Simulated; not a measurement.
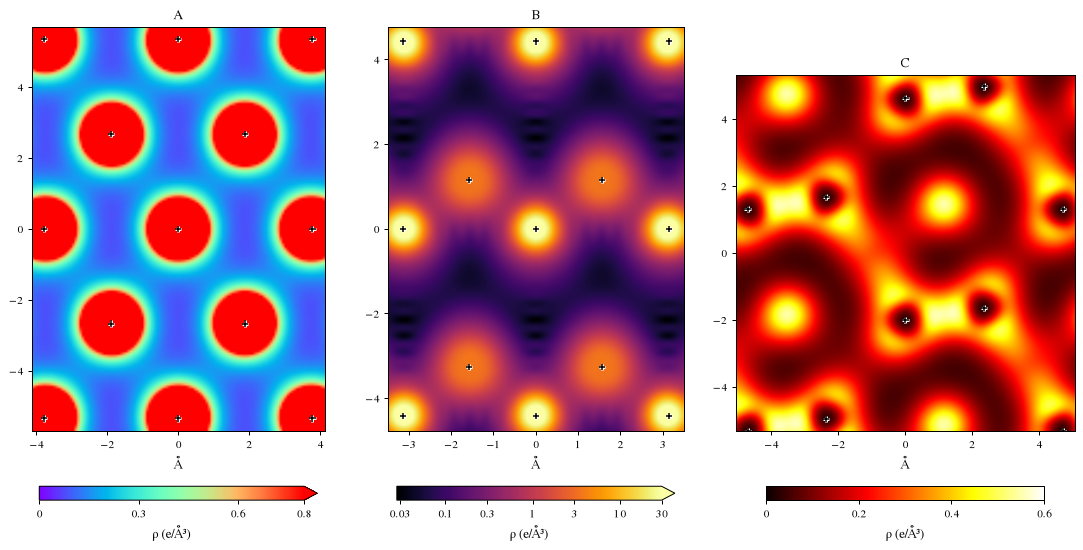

The valence charge density (pseudo) of 3 systems, each on a plane through atoms (crosses mark nuclei in the plane).

Computed with DFT r2SCAN, scalar-relativistic, plane waves, PAW.

System 1: Sn, the (101) plane of the conventional cell. Space group Im-3m; a cell that goes back to a database of computed crystals (as listed there, or changed since), not necessarily the ambient phase.

```
Sn
1.0
     3.78257    0.00000    0.00000
     0.00000    3.78257    0.00000
     0.00000    0.00000    3.78257
Sn
2
Direct
  0.50000 0.50000 0.50000
  0.00000 0.00000 0.00000
```

System 2: Si, the (101) plane of the conventional cell. Space group R-3; a cell that goes back to a database of computed crystals (as listed there, or changed since), not necessarily the ambient phase.

```cif
data_structure
_symmetry_space_group_name_H-M 'P 1'
_symmetry_Int_Tables_number 1
_cell_length_a 9.4310
_cell_length_b 9.4310
_cell_length_c 5.6662
_cell_angle_alpha 90.000
_cell_angle_beta 90.000
_cell_angle_gamma 120.000
_cell_volume 436.46
loop_
_atom_site_label
_atom_site_type_symbol
_atom_site_fract_x
_atom_site_fract_y
_atom_site_fract_z
_atom_site_occupancy
Si1 Si 0.93353 0.56504 0.08262 1
Si2 Si 0.60020 0.89837 0.41595 1
Si3 Si 0.26686 0.23170 0.74928 1
Si4 Si 0.73314 0.76830 0.25072 1
Si5 Si 0.39980 0.10163 0.58405 1
Si6 Si 0.06647 0.43496 0.91738 1
Si7 Si 0.66667 0.33333 0.04575 1
Si8 Si 0.33333 0.66667 0.37909 1
Si9 Si 0.00000 0.00000 0.71242 1
Si10 Si 0.03516 0.26686 0.25072 1
Si11 Si 0.70183 0.60020 0.58405 1
Si12 Si 0.36849 0.93353 0.91738 1
Si13 Si 0.23170 0.96484 0.25072 1
Si14 Si 0.89837 0.29817 0.58405 1
Si15 Si 0.56504 0.63151 0.91738 1
Si16 Si 0.63151 0.06647 0.08262 1
Si17 Si 0.29817 0.39980 0.41595 1
Si18 Si 0.96484 0.73314 0.74928 1
Si19 Si 0.00000 0.00000 0.28758 1
Si20 Si 0.66667 0.33333 0.62091 1
Si21 Si 0.33333 0.66667 0.95425 1
Si22 Si 0.43496 0.36849 0.08262 1
Si23 Si 0.10163 0.70183 0.41595 1
Si24 Si 0.76830 0.03516 0.74928 1
```

System 3: AlGaN2, the (100) plane of the calculation cell. Space group P-4m2; a cell that goes back to a database of computed crystals (as listed there, or changed since), not necessarily the ambient phase.

```yaml
crystal:
  lattice:
    - [-3.14088, 0.00000, 0.00000]
    - [0.00000, -3.14088, 0.00000]
    - [0.00000, 0.00000, 8.84768]
  atoms:
    - { symbol: Al, position: [0.50000, 0.50000, 0.25000] }
    - { symbol: Al, position: [0.50000, 0.50000, 0.75000] }
    - { symbol: Ga, position: [0.00000, 0.00000, 0.00000] }
    - { symbol: Ga, position: [0.00000, 0.00000, 0.50000] }
    - { symbol: N, position: [0.50000, 0.00000, 0.36913] }
    - { symbol: N, position: [0.50000, 0.00000, 0.86913] }
    - { symbol: N, position: [0.00000, 0.50000, 0.13087] }
    - { symbol: N, position: [0.00000, 0.50000, 0.63087] }
```

**Which map belongs to which system?**

Panel A is system 1, Sn: the plane holds Sn. Sn–Sn (3.28 Å): the density is about 0.17 e/Å³ at the midpoint. Panel B is system 3, AlGaN2: the plane holds Ga and N. Ga–N (1.95 Å): ρ is about 0.74 e/Å³ halfway. Panel C is system 2, Si: the plane holds Si. Si–Si (2.38 Å): ρ at the midpoint is about 0.55 e/Å³.

Timing: 3 timed runs behind this (r2SCAN single point; inputs of 2 to 8 atoms) took 8.1 to 60 s of wall time each, on 1 to 2 threads of AMD EPYC (Zen 3) or Arm Neoverse V2. Launch command of the longest: `dft run input.yaml --threads 2 --pin off --max-ram 5120MiB --backend cpu --events-out ev --progress --plain --runs-dir out`. The hosts were shared with other jobs. The program was a development build.
